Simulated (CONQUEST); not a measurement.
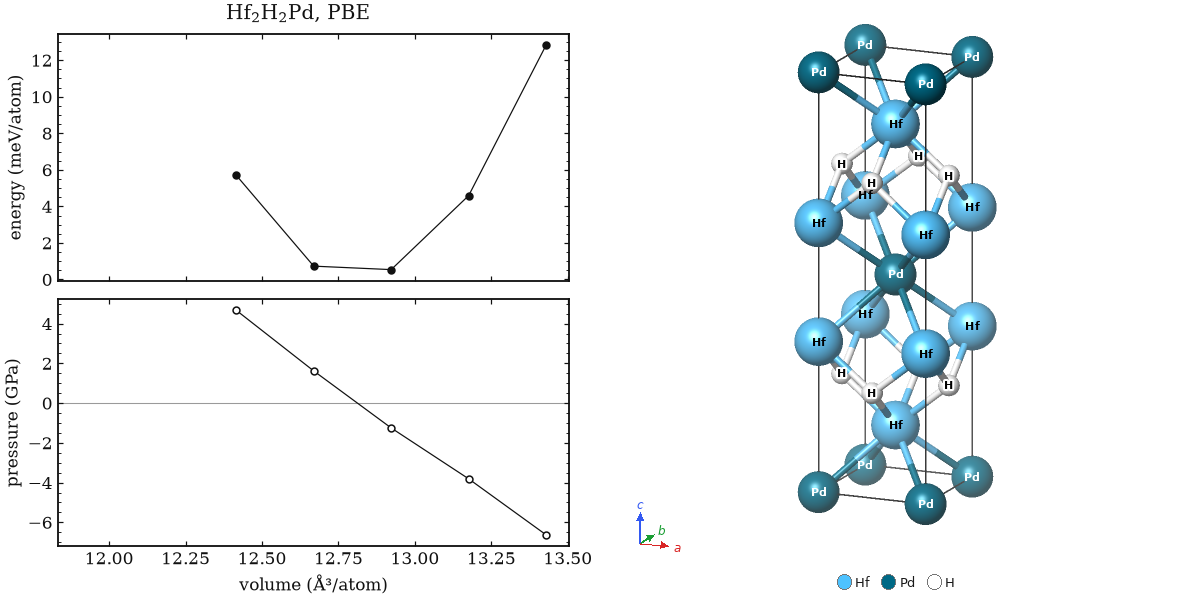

The figure shows the energy and pressure against volume for Hf₂H₂Pd, space group I4/mmm (No. 139). The conventional cell is drawn beside the plot.

The given structure:
```cif
data_structure
_symmetry_space_group_name_H-M 'P 1'
_symmetry_Int_Tables_number 1
_cell_length_a 3.2409
_cell_length_b 3.2409
_cell_length_c 12.0618
_cell_angle_alpha 90.000
_cell_angle_beta 90.000
_cell_angle_gamma 90.000
_cell_volume 126.69
loop_
_atom_site_label
_atom_site_type_symbol
_atom_site_fract_x
_atom_site_fract_y
_atom_site_fract_z
_atom_site_occupancy
Hf1 Hf 0.00000 0.00000 0.35863 1
Hf2 Hf 0.50000 0.50000 0.85864 1
Hf3 Hf 0.00000 0.00000 0.64136 1
Hf4 Hf 0.50000 0.50000 0.14136 1
Pd1 Pd 0.00000 0.00000 0.00000 1
Pd2 Pd 0.50000 0.50000 0.50000 1
H1 H 0.00000 0.50000 0.75000 1
H2 H 0.50000 0.00000 0.25000 1
H3 H 0.00000 0.50000 0.25000 1
H4 H 0.50000 0.00000 0.75000 1
```

Calculation (CONQUEST 1.3): DFT in numerical atomic orbitals with pseudopotentials, no spin polarisation; energies at scaled volumes of the given cell, shape and fractions fixed, counted from the fit's minimum, third-order Birch-Murnaghan fit. Level: PBE.

- k mesh: 8×8×3
- occupations: Fermi–Dirac
- smearing width: 0.05 eV
- potentials: PseudoDojo NC PBE
- program settings: basis DZP, grid points 32,32,120

The points at volume 11.91 Å³/atom and 12.16 Å³/atom are left out of the plot. What values does the calculation give there?

| volume (Å³/atom) | energy (meV/atom) | pressure (GPa) |
| --- | --- | --- |
| 11.91 | 33.16 | 12.59 |
| 12.16 | 16.22 | 8.79 |

Limits of the calculation: the atomic fractions, and in a volume scan the shape, are frozen while scaling, which makes layered, chain and framework solids too stiff.

Cost: the PBE equation of state behind this took 36 min on one thread of AMD EPYC 7B13 (Zen 3). The host was shared with other jobs, which can slow a run.
